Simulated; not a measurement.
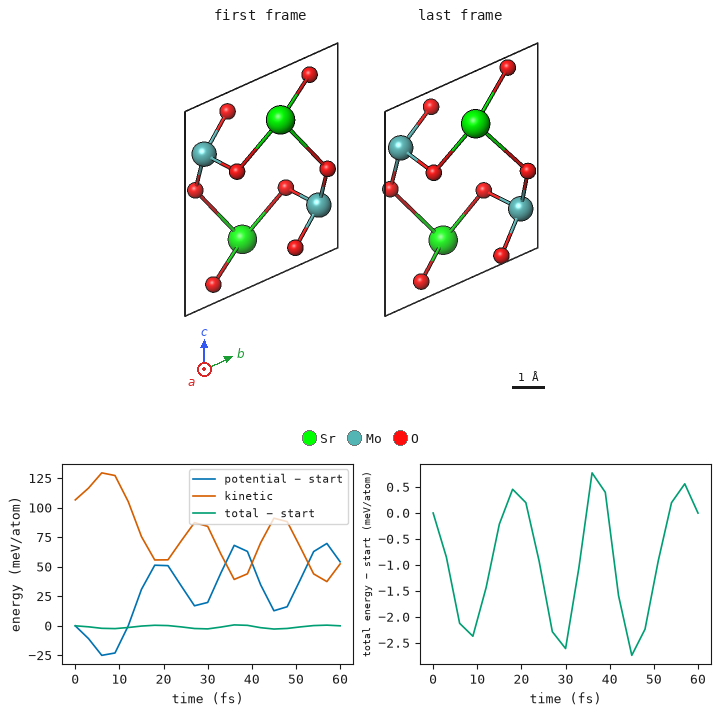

A Born-Oppenheimer molecular dynamics run of a 12-atom cell of SrMoO$_{4}$ (set up in I4_1/a), 60 fs long. The picture is a ball-and-stick view of the simulation cell, seen along the a axis. Bonds to atoms that aren't drawn are left out.

Method: DFT, PAW plane waves, PBE. Settings: plane-wave cutoff 420 eV; k-point mesh 3 × 3 × 3; Gaussian smearing 0.1 eV; constant energy (NVE); velocities drawn for 900 K; time step 3 fs.

Q: How well is the energy conserved, and can the run be trusted?

A: The total energy stays between −2.7 and 0.77 meV per atom of its start. A straight-line fit has a slope that amounts to +0.55 meV per atom over 60 fs (0.7 % of the mean kinetic energy), and the ripple about it is 4.1 % of the kinetic energy's fluctuation. With a drift under 2 % and a ripple under 7 %, the integration is accurate. Over the second half the temperature averages 520 K (spread ±161 K). The potential energy in the second half lies on average 44.1 meV per atom above the first frame.

The run behind this (12 atoms in its input) needed 2.7 min on 2 threads (processor not recorded). The command was `dft run input.yaml --threads 2 --pin off --max-ram 2560MiB --backend cpu --events-out ev --progress --plain --runs-dir out`. The program was a development build.
